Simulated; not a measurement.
# CuAu (P4/mmm): reference runs

Aim: a first look at CuAu with PBEsol, on the cell as given and on a disturbed one.

Program: an electronic-structure code. These are calculated values, not measurements. Logs are shortened: lines on timing, memory, paths and dates and some standing lists are left out, and cuts for length are marked.

## 1. The structure

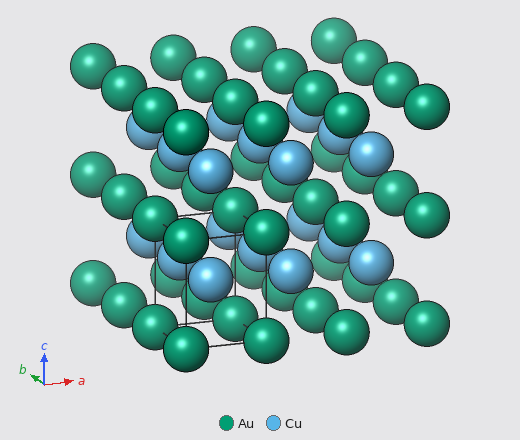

The structure, seen slightly off an axis (gold teal, copper blue).

## 2. Single point, PBEsol

input.yaml

```yaml
crystal:
  lattice:
    - [2.8107494552, 0.0, 0.0]
    - [0.0, 2.8107494552, 0.0]
    - [0.0, 0.0, 3.685]
  atoms:
    - { symbol: Au, position: [0.0, 0.0, 0.0] }
    - { symbol: Cu, position: [0.5, 0.5, 0.5] }
kpoints:
  mp_grid: { grid: [9, 9, 7] }
scf:
  occupations: { method: fermi_dirac, width: 0.05 }
hamiltonian:
  xc: pbesol
  pseudopotentials: { kind: all_electron, lapw: { basis_error: 0.001 } }
output:
  forces: true
  stress: true
  eigenvalues: true
  populations: true
```

Potentials or basis: all-electron LAPW, scalar-relativistic.

Launch:

```bash
$ dft run input.yaml --threads 1 --pin off --max-ram 3072MiB --backend cpu --events-out ev --progress --plain --runs-dir out
```

Log:

```text
Warning: RAYON_NUM_THREADS=1 ignored (pool sized by the plan → 1); use --threads N
Au: projections on atomic orbitals take those of the free atom 1s2 2s2 2p6 3s2 3p6 3d10 4s2 4p6 4d10 4f14 5s2 5p6 5d10 6s1, of charge +0.00 (hamiltonian.pseudopotentials.projection_atoms)
Cu: projections on atomic orbitals take those of the free atom 1s2 2s2 2p6 3s2 3p6 3d10 4s1, of charge +0.00 (hamiltonian.pseudopotentials.projection_atoms)
LAPW: plane waves up to 8.441 Å⁻¹, error target 1.0e-3 eV per atom; small_component_spin mean_spin; Cu in spheres of 1.323 Å, 19 of its electrons in bands, Dirac shells []; Au in spheres of 1.387 Å, 43 of its electrons in bands, Dirac shells [] (how accurate: hamiltonian.pseudopotentials.lapw.basis_error, Limitations)
Engine: dft, aarch64-unknown-linux-gnu
Pseudopotentials: kind: all_electron
Pseudopotential: Au, LAPW, valence charge 43, lapw/all_electron/scalar/gaussian/Au, Koelling and Harmon's equation, gaussian nucleus
Pseudopotential: Cu, LAPW, valence charge 19, lapw/all_electron/scalar/gaussian/Cu, Koelling and Harmon's equation, gaussian nucleus
Functional definition: PBEsol
  exchange = pbesol_x
  correlation = pbesol_c
Crystal: 2 atoms, lattice volume = 29.113 Å³
Basis set: ecut = 271.49313259409956 eV, 293 PW (Γ), exchange–correlation at level 2
Bands: 38, of which v1, the nominal top of the filled ones, is band 31 counted from 1 (30 counted from 0)
Symmetry: 16 space group operations
Space group: P4/mmm (ITA 123), of the structure as read, at distance tolerance 3.1e-5 Å
k-points: 60 of 567
Non-local potential: Au, projectors of the file, none
Non-local potential: Cu, projectors of the file, none
Initial density: superposition of atomic densities (chi_scale 0.1, normalization cell, long waves kept (reshape's long-wave potential 0.00 eV rms))
Initial wavefunctions: plane waves of lowest kinetic energy (no species holds an atomic orbital)
Functional: x = pbesol(κ = 0.804, μ = 0.12345679012345678), c = pbesol(β = 0.046)
iter 1 solved again at ethr=3.14e-4 eV; its pass at ethr=1.00e-1 eV (dr2=1.95e-1 eV) is discarded
SCF iter   1: F=—  HF=-562081.770931 eV  |F-HF|=—  |Δ(HF+E_count)|=         —  Δρ=3.50e-2  dr2=1.95e-1  ethr=3.14e-4  ⟨swp⟩=2.9  Hψ=14685  notcnv=0
preconditioner: auto → Kerker (q_TF=auto, 3.095 Å⁻¹)  [metal: Δε(μ)=0.093 eV  Ē_g=13.317 eV  σ=0.050 eV  W_gap=0.41  n_scr=14 (ndim 8)  ℏωp=32.3 eV  f_vac=0.003  D(μ)=0.70/eV (n_scr^D=2)]
SCF iter   2: F=—  HF=-562082.224976 eV  |F-HF|=—  |Δ(HF+E_count)|=   4.54e-1  Δρ=2.60e-2  dr2=3.74e-1  ethr=3.14e-4  ⟨swp⟩=3.0  Hψ=7443  notcnv=0
SCF iter   3: F=—  HF=-562080.714159 eV  |F-HF|=—  |Δ(HF+E_count)|=    1.51e0  Δρ=9.73e-3  dr2=2.65e-2  ethr=3.14e-4  ⟨swp⟩=2.9  Hψ=6760  notcnv=0
SCF iter   4: F=—  HF=-562080.699737 eV  |F-HF|=—  |Δ(HF+E_count)|=   1.44e-2  Δρ=7.36e-3  dr2=1.64e-2  ethr=4.27e-5  ⟨swp⟩=2.0  Hψ=6550  notcnv=0
SCF iter   5: F=—  HF=-562080.695597 eV  |F-HF|=—  |Δ(HF+E_count)|=   4.14e-3  Δρ=3.59e-3  dr2=4.80e-3  ethr=2.64e-5  ⟨swp⟩=2.0  Hψ=6509  notcnv=0
SCF iter   6: F=—  HF=-562080.695997 eV  |F-HF|=—  |Δ(HF+E_count)|=   4.00e-4  Δρ=1.54e-3  dr2=1.30e-3  ethr=7.75e-6  ⟨swp⟩=2.0  Hψ=6520  notcnv=0
iter 7 solved again at ethr=3.00e-8 eV; its pass at ethr=2.09e-6 eV (dr2=1.86e-5 eV) is discarded
SCF iter   7: F=—  HF=-562080.695848 eV  |F-HF|=—  |Δ(HF+E_count)|=   1.49e-4  Δρ=3.14e-4  dr2=1.86e-5  ethr=3.00e-8  ⟨swp⟩=2.0  Hψ=11180  notcnv=0
SCF iter   8: F=—  HF=-562080.695787 eV  |F-HF|=—  |Δ(HF+E_count)|=   6.10e-5  Δρ=1.39e-4  dr2=7.96e-6  ethr=3.00e-8  ⟨swp⟩=2.0  Hψ=6550  notcnv=0
SCF iter   9: F=—  HF=-562080.695783 eV  |F-HF|=—  |Δ(HF+E_count)|=   4.62e-6  Δρ=1.35e-4  dr2=1.15e-5  ethr=1.28e-8  ⟨swp⟩=2.0  Hψ=6550  notcnv=0
SCF iter  10: F=—  HF=-562080.695777 eV  |F-HF|=—  |Δ(HF+E_count)|=   5.93e-6  Δρ=3.76e-5  dr2=8.75e-7  ethr=1.28e-8  ⟨swp⟩=2.0  Hψ=6550  notcnv=0
SCF iter  11: F=-562080.695776 eV  HF=-562080.695776 eV  |F-HF|=4.78e-8  |Δ(HF+E_count)|=   2.13e-7  Δρ=1.10e-5  dr2=6.65e-8  ethr=1.41e-9  ⟨swp⟩=2.0  Hψ=6550  notcnv=0
SCF 1 converged in 11 iterations: F = -562080.695776 eV  dr2 = 6.65e-8
SCF converged after 11 iterations
Free energy (F): -562080.695776 eV
Harris-Foulkes:  -562080.695776 eV  (|F-HF|=4.78e-8)
Internal energy: -562080.691998 eV  (E = F + TS)
E sigma→0 (E₀):  -562080.693887 eV
Entropy (-TS):   -0.003778 eV (-1.889 meV/atom)
Fermi energy:    21.356330 eV
--- Per-component energies (eV) ---
  E_band       = -4285.456414
  E_kinetic    = 635067.252986
  E_xc         = -11574.857984
  E_electrostatic = -1185573.087000  (all electrons and nuclei)
  E_smearing   = -0.003778  (= −TS)
  E_closure    = 0.000000  (closes the sum)
  E_atoms      = -562072.315016  (free atoms, spherical and without spin; not in F)
  Σ components = -562080.695776   (vs F -562080.695776, Δ=0.00e0)
  Basis errors (estimates in eV, not in F): energy 2.4e-4 per atom: plane waves 2.1e-4 (1.0e-4 summed), levels above the bands 6.6e-154, relativity 9.1e-9, radial functions 3.0e-5, core shells 4.9e-8; eigenvalues (radial functions only) 1.6e-6; not estimated: angular momenta, meshes, grids; target (lapw.basis_error) 1.0e-3; muffin-tin radii Cu 1.323 Å, Au 1.387 Å
--- Forces (eV/Å), atoms counted from 1 ---
  atom   1  Au    -0.00000000     0.00000000     0.00000000
  atom   2  Cu     0.00000000    -0.00000000    -0.00000000
  max |Σ_I F_I| component: 9.86e-31 eV/Å
--- Stress (GPa, compression-positive) ---
       -3.850086      -0.000000      -0.000000
       -0.000000      -3.850086      -0.000000
       -0.000000      -0.000000      -4.192497
  P = ⅓ Tr σ = -3.9642 GPa (-39.642 kbar)
--- Band table (eV; the first three rows and the last of 60) ---
  k-point 0: bands = ["-301.5925", "-301.5925", "-301.5880", "-301.5843", "-301.5664", "-90.5369", "-84.4916", "-57.5603", "-57.5519", "-57.5519", "-57.5472", "-57.5450", "-57.5358", "-57.5358", "-48.0796", "-48.0683", "-48.0683", "-35.8592", "-35.8006", "-35.8006", "11.5521", "14.7867", "14.9387", "17.3507", "17.3507", "18.4275", "18.5890", "19.2907", "19.7408", "19.9623", "19.9623", "23.4215", "29.3924", "31.3481", "31.3481", "38.0683", "38.1513", "38.7075"]
  k-point 1: bands = ["-301.5925", "-301.5925", "-301.5880", "-301.5843", "-301.5664", "-90.5369", "-84.4916", "-57.5603", "-57.5519", "-57.5519", "-57.5472", "-57.5450", "-57.5358", "-57.5358", "-48.0797", "-48.0683", "-48.0683", "-35.8602", "-35.8006", "-35.8006", "11.7999", "14.8314", "15.0203", "17.4000", "17.4000", "18.4668", "18.5212", "19.2198", "19.6958", "19.8076", "19.8076", "22.0525", "31.1478", "31.8290", "31.8290", "37.0655", "38.0282", "39.9700"]
  k-point 2: bands = ["-301.5925", "-301.5925", "-301.5880", "-301.5843", "-301.5664", "-90.5369", "-84.4916", "-57.5603", "-57.5519", "-57.5519", "-57.5472", "-57.5450", "-57.5358", "-57.5358", "-48.0797", "-48.0682", "-48.0682", "-35.8626", "-35.8006", "-35.8006", "12.4776", "14.9380", "15.2196", "17.5327", "17.5327", "18.3630", "18.5674", "18.9665", "19.4526", "19.4526", "19.5823", "19.9106", "33.1559", "33.1559", "34.4303", "36.1944", "37.8106", "39.6847"]
  k-point 59: bands = ["-301.5925", "-301.5925", "-301.5880", "-301.5843", "-301.5664", "-90.5347", "-84.4799", "-57.5598", "-57.5527", "-57.5527", "-57.5469", "-57.5451", "-57.5357", "-57.5357", "-48.0844", "-48.0844", "-48.0769", "-35.9392", "-35.9390", "-35.8370", "14.8536", "15.6240", "15.6969", "17.5614", "18.1908", "18.1971", "18.5452", "19.3098", "19.6487", "19.7641", "24.8255", "26.3912", "26.6412", "27.5700", "28.5895", "29.0466", "30.4445", "31.9855"]
--- Löwdin populations: 2 sites ---
  site symbol       q [e]
     0     Au     78.8718
     1     Cu     28.7992
  spilling = 0.003046 (of n_electrons = 108.000000)
```

Wall time 24 s (1 thread of Arm Neoverse V2, shared host); peak memory 0.41 GiB.

What came out:

| Item | Value |
| --- | --- |
| Free energy | -562080.6958 eV |
| Pressure | -4.0 GPa |
| Band gap on the k mesh | none (metal or under the smearing width) |

Stress tensor (GPa, compression positive):
```
-3.85  0.00  0.00
 0.00 -3.85  0.00
 0.00  0.00 -4.19
```

The run has no spin-orbit coupling, so splittings on Au are missing.

## 3. Single point, PBEsol (atoms moved at random, drawn with an rms of 0.05 Å)

input.yaml, as its differences from that of step 2:

```diff
@@ -6,4 +6,4 @@
   atoms:
-    - { symbol: Au, position: [0.0, 0.0, 0.0] }
-    - { symbol: Cu, position: [0.5, 0.5, 0.5] }
+    - { symbol: Au, position: [-0.00706, 0.003154, -0.015573] }
+    - { symbol: Cu, position: [0.496564, 0.48971, 0.494763] }
 kpoints:
```

Potentials or basis: all-electron LAPW, scalar-relativistic.

Launch:

```bash
$ dft run input.yaml --threads 1 --pin off --max-ram 3072MiB --backend cpu --events-out ev --progress --plain --runs-dir out
```

Log:

```text
Warning: RAYON_NUM_THREADS=1 ignored (pool sized by the plan → 1); use --threads N
Au: projections on atomic orbitals take those of the free atom 1s2 2s2 2p6 3s2 3p6 3d10 4s2 4p6 4d10 4f14 5s2 5p6 5d10 6s1, of charge +0.00 (hamiltonian.pseudopotentials.projection_atoms)
Cu: projections on atomic orbitals take those of the free atom 1s2 2s2 2p6 3s2 3p6 3d10 4s1, of charge +0.00 (hamiltonian.pseudopotentials.projection_atoms)
LAPW: plane waves up to 8.630 Å⁻¹, error target 1.0e-3 eV per atom; small_component_spin mean_spin; Cu in spheres of 1.299 Å, 19 of its electrons in bands, Dirac shells []; Au in spheres of 1.361 Å, 43 of its electrons in bands, Dirac shells [] (how accurate: hamiltonian.pseudopotentials.lapw.basis_error, Limitations)
[... 7 set-up lines as earlier in the session ...]
Crystal: 2 atoms, lattice volume = 29.113 Å³
Basis set: ecut = 283.73027943762685 eV, 311 PW (Γ), exchange–correlation at level 2
Bands: 38, of which v1, the nominal top of the filled ones, is band 31 counted from 1 (30 counted from 0)
Symmetry: 1 space group operations
Space group: P1 (ITA 1), of the structure as read, at distance tolerance 3.1e-5 Å
k-points: 284 of 567 (time reversal used)
[... 5 set-up lines as earlier in the session ...]
iter 1 solved again at ethr=4.07e-4 eV; its pass at ethr=1.00e-1 eV (dr2=2.52e-1 eV) is discarded
SCF iter   1: F=—  HF=-562081.762976 eV  |F-HF|=—  |Δ(HF+E_count)|=         —  Δρ=3.89e-2  dr2=2.53e-1  ethr=4.07e-4  ⟨swp⟩=2.6  Hψ=69027  notcnv=0
preconditioner: auto → Kerker (q_TF=auto, 3.095 Å⁻¹)  [metal: Δε(μ)=0.086 eV  Ē_g=13.320 eV  σ=0.050 eV  W_gap=0.38  n_scr=14 (ndim 8)  ℏωp=32.3 eV  f_vac=0.003  D(μ)=0.70/eV (n_scr^D=2)]
SCF iter   2: F=—  HF=-562082.195566 eV  |F-HF|=—  |Δ(HF+E_count)|=   4.33e-1  Δρ=2.72e-2  dr2=4.09e-1  ethr=4.07e-4  ⟨swp⟩=3.0  Hψ=35124  notcnv=0
SCF iter   3: F=—  HF=-562080.707202 eV  |F-HF|=—  |Δ(HF+E_count)|=    1.49e0  Δρ=1.11e-2  dr2=3.38e-2  ethr=4.07e-4  ⟨swp⟩=2.7  Hψ=31823  notcnv=0
SCF iter   4: F=—  HF=-562080.692741 eV  |F-HF|=—  |Δ(HF+E_count)|=   1.45e-2  Δρ=8.27e-3  dr2=2.10e-2  ethr=5.45e-5  ⟨swp⟩=2.0  Hψ=30972  notcnv=0
SCF iter   5: F=—  HF=-562080.688351 eV  |F-HF|=—  |Δ(HF+E_count)|=   4.39e-3  Δρ=3.96e-3  dr2=5.81e-3  ethr=3.39e-5  ⟨swp⟩=2.0  Hψ=30759  notcnv=0
SCF iter   6: F=—  HF=-562080.688913 eV  |F-HF|=—  |Δ(HF+E_count)|=   5.62e-4  Δρ=1.57e-3  dr2=1.31e-3  ethr=9.36e-6  ⟨swp⟩=2.0  Hψ=30939  notcnv=0
iter 7 solved again at ethr=2.90e-8 eV; its pass at ethr=2.11e-6 eV (dr2=1.80e-5 eV) is discarded
SCF iter   7: F=—  HF=-562080.688693 eV  |F-HF|=—  |Δ(HF+E_count)|=   2.21e-4  Δρ=3.05e-4  dr2=1.79e-5  ethr=2.90e-8  ⟨swp⟩=2.0  Hψ=52873  notcnv=0
SCF iter   8: F=—  HF=-562080.688650 eV  |F-HF|=—  |Δ(HF+E_count)|=   4.26e-5  Δρ=1.54e-4  dr2=1.02e-5  ethr=2.89e-8  ⟨swp⟩=2.0  Hψ=30972  notcnv=0
SCF iter   9: F=—  HF=-562080.688647 eV  |F-HF|=—  |Δ(HF+E_count)|=   3.08e-6  Δρ=1.28e-4  dr2=1.03e-5  ethr=1.65e-8  ⟨swp⟩=2.0  Hψ=30972  notcnv=0
SCF iter  10: F=—  HF=-562080.688642 eV  |F-HF|=—  |Δ(HF+E_count)|=   5.07e-6  Δρ=3.52e-5  dr2=8.06e-7  ethr=1.65e-8  ⟨swp⟩=2.0  Hψ=30972  notcnv=0
SCF iter  11: F=-562080.688642 eV  HF=-562080.688642 eV  |F-HF|=5.84e-8  |Δ(HF+E_count)|=   1.91e-7  Δρ=9.42e-6  dr2=4.13e-8  ethr=1.30e-9  ⟨swp⟩=2.0  Hψ=30972  notcnv=0
SCF 1 converged in 11 iterations: F = -562080.688642 eV  dr2 = 4.13e-8
SCF converged after 11 iterations
Free energy (F): -562080.688642 eV
Harris-Foulkes:  -562080.688642 eV  (|F-HF|=5.84e-8)
Internal energy: -562080.684855 eV  (E = F + TS)
E sigma→0 (E₀):  -562080.686748 eV
Entropy (-TS):   -0.003787 eV (-1.894 meV/atom)
Fermi energy:    21.357242 eV
--- Per-component energies (eV) ---
  E_band       = -4285.506367
  E_kinetic    = 635067.349844
  E_xc         = -11574.873004
  E_electrostatic = -1185573.161694  (all electrons and nuclei)
  E_smearing   = -0.003787  (= −TS)
  E_closure    = 0.000000  (closes the sum)
  E_atoms      = -562072.315016  (free atoms, spherical and without spin; not in F)
  Σ components = -562080.688642   (vs F -562080.688642, Δ=0.00e0)
  Basis errors (estimates in eV, not in F): energy 2.5e-4 per atom: plane waves 2.2e-4 (1.1e-4 summed), levels above the bands 5.3e-154, relativity 1.2e-8, radial functions 3.2e-5, core shells 9.2e-8; eigenvalues (radial functions only) 2.7e-6; not estimated: angular momenta, meshes, grids; target (lapw.basis_error) 1.0e-3; muffin-tin radii Cu 1.299 Å, Au 1.361 Å
--- Forces (eV/Å), atoms counted from 1 ---
  atom   1  Au     0.03324789    -0.12274478     0.24513537
  atom   2  Cu    -0.03324737     0.12274266    -0.24513771
  max |Σ_I F_I| component: 2.34e-6 eV/Å
--- Stress (GPa, compression-positive) ---
       -3.651972      -0.020942       0.044592
       -0.020942      -3.697680      -0.164532
        0.044592      -0.164532      -3.968133
  P = ⅓ Tr σ = -3.7726 GPa (-37.726 kbar)
--- Band table (eV; the first three rows and the last of 284) ---
  k-point 0: bands = ["-301.5930", "-301.5929", "-301.5884", "-301.5847", "-301.5668", "-90.5374", "-84.4924", "-57.5607", "-57.5524", "-57.5524", "-57.5476", "-57.5454", "-57.5363", "-57.5363", "-48.0802", "-48.0689", "-48.0687", "-35.8601", "-35.8017", "-35.8015", "11.5514", "14.7839", "14.9366", "17.3460", "17.3515", "18.4248", "18.5878", "19.2869", "19.7402", "19.9573", "19.9632", "23.4307", "29.3847", "31.3500", "31.3602", "38.0590", "38.1426", "38.7177"]
  k-point 1: bands = ["-301.5930", "-301.5929", "-301.5884", "-301.5847", "-301.5668", "-90.5374", "-84.4924", "-57.5607", "-57.5524", "-57.5524", "-57.5476", "-57.5454", "-57.5363", "-57.5363", "-48.0802", "-48.0688", "-48.0687", "-35.8612", "-35.8017", "-35.8014", "11.7990", "14.8282", "15.0183", "17.3950", "17.3997", "18.4632", "18.5204", "19.2149", "19.6958", "19.8055", "19.8094", "22.0604", "31.1414", "31.8304", "31.8383", "37.0631", "38.0166", "39.9726"]
  k-point 2: bands = ["-301.5930", "-301.5929", "-301.5884", "-301.5847", "-301.5668", "-90.5374", "-84.4924", "-57.5607", "-57.5524", "-57.5523", "-57.5476", "-57.5454", "-57.5363", "-57.5363", "-48.0803", "-48.0688", "-48.0687", "-35.8636", "-35.8017", "-35.8014", "12.4759", "14.9339", "15.2182", "17.5269", "17.5278", "18.3655", "18.5610", "18.9556", "19.4551", "19.4576", "19.5847", "19.9227", "33.1548", "33.1564", "34.4248", "36.1924", "37.7862", "39.6881"]
  k-point 283: bands = ["-301.5930", "-301.5929", "-301.5884", "-301.5847", "-301.5668", "-90.5361", "-84.4859", "-57.5605", "-57.5532", "-57.5524", "-57.5475", "-57.5455", "-57.5366", "-57.5359", "-48.0863", "-48.0785", "-48.0695", "-35.9533", "-35.8462", "-35.8078", "14.8925", "15.4545", "16.2053", "16.5106", "17.3541", "17.9214", "18.7035", "18.7722", "19.4118", "19.5556", "20.2471", "22.0246", "27.8537", "30.0763", "33.9563", "34.3844", "36.3241", "37.0670"]
--- Löwdin populations: 2 sites ---
  site symbol       q [e]
     0     Au     78.8720
     1     Cu     28.7992
  spilling = 0.003044 (of n_electrons = 108.000000)
```

populations.tsv:

```text
# site	symbol	l	j	q
# orbitals = lowdin
# n_electrons = 108.000000
# spilling = 0.003044
# projection_atom_Au: 1s2 2s2 2p6 3s2 3p6 3d10 4s2 4p6 4d10 4f14 5s2 5p6 5d10 6s1
# projection_atom_Cu: 1s2 2s2 2p6 3s2 3p6 3d10 4s1
0	Au	0_1S	-	2.000000
0	Au	0_2S	-	1.999993
0	Au	0_3S	-	1.999916
0	Au	0_4S	-	1.999172
0	Au	0_5S	-	1.988559
0	Au	0_6S	-	1.162861
0	Au	1_2P	-	6.000000
0	Au	1_3P	-	5.999999
0	Au	1_4P	-	5.999984
0	Au	1_5P	-	5.998391
0	Au	2_3D	-	10.000000
0	Au	2_4D	-	9.999994
0	Au	2_5D	-	9.723126
0	Au	3_4F	-	13.999991
1	Cu	0_1S	-	1.999995
1	Cu	0_2S	-	1.999762
1	Cu	0_3S	-	1.993733
1	Cu	0_4S	-	0.999771
1	Cu	1_2P	-	5.999997
1	Cu	1_3P	-	5.999571
1	Cu	2_3D	-	9.806386
```

It took 3.2 min on 1 thread of Arm Neoverse V2, shared host; peak memory 0.86 GiB.

What came out:

```yaml
Free_energy: -562080.6886 eV
Pressure: -3.8 GPa
Largest_force: 0.276 eV/Å
Band_gap_on_the_k_mesh: none (metal or under the smearing width)
```

Forces on the atoms (eV/Å):
```
Au   0.033 -0.123  0.245
Cu  -0.033  0.123 -0.245
```

Stress tensor (GPa, compression positive):
```
-3.65 -0.02  0.04
-0.02 -3.70 -0.16
 0.04 -0.16 -3.97
```
